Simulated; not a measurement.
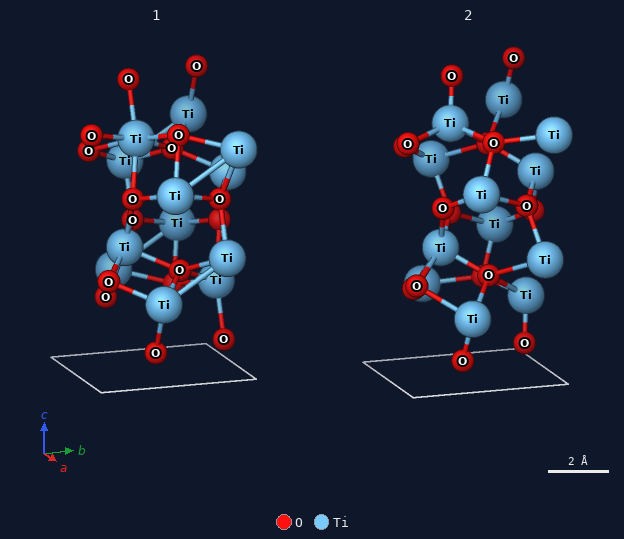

Two geometries of a slab of composition TiO2 (cut from the R-3c phase), drawn at one scale. One is the start of a relaxation, the other its converged end. A ball-and-stick model of the cell of the calculation, outlined in the plane, without the vacuum, seen slightly off an axis.

Theory: DFT PBE, scalar-relativistic, plane waves, PAW. Set-up: plane-wave cutoff 420 eV; k-point mesh 7 × 6 × 1; occupations gaussian; smearing width 0.1 eV; no spin polarisation; dipole correction; atoms relaxed in a fixed cell; force threshold 0.02 eV/Å; at most 60 steps.

**Which geometry has the lower energy?**

Structure 2 is the relaxed one. Case: (0 1 2) slab, atoms relaxed. The slab is the (0 1 2) face of Ti2O3. After 8 accepted moves (9 points after the start) the energy has fallen by 13.973 eV per cell of the calculation. Largest force component: 8.1 eV/Å at the start, 0.011 eV/Å at the end. The line search rejected the trial step at point 6 of the run, counted from 0. The largest moves relative to the layer's centre, 0.51 Å, are those of Ti atoms. Largest moves by element: Ti 0.51 Å, O 0.47 Å. The cell doesn't change. Near-neighbour distances that change, for instance: O–Ti 2.078 → 2.901 Å, Ti–Ti 2.668 → 3.155 Å, O–Ti 2.021 → 1.600 Å, Ti–Ti 2.964 → 3.266 Å. Bonds break, among them: O–Ti (2.08 → 2.90 Å). Among the angles between lasting bonds that change: O–Ti–O 169.4° → 140.2°, O–Ti–O 169.4° → 141.8°, Ti–O–Ti 79.9° → 106.3°. The run took 8.8 min on 4 threads of Intel(R) Xeon(R) Platinum 8259CL CPU @ 2.50GHz (Skylake/Cascade Lake), on a shared host, peak memory 2.4 GiB.
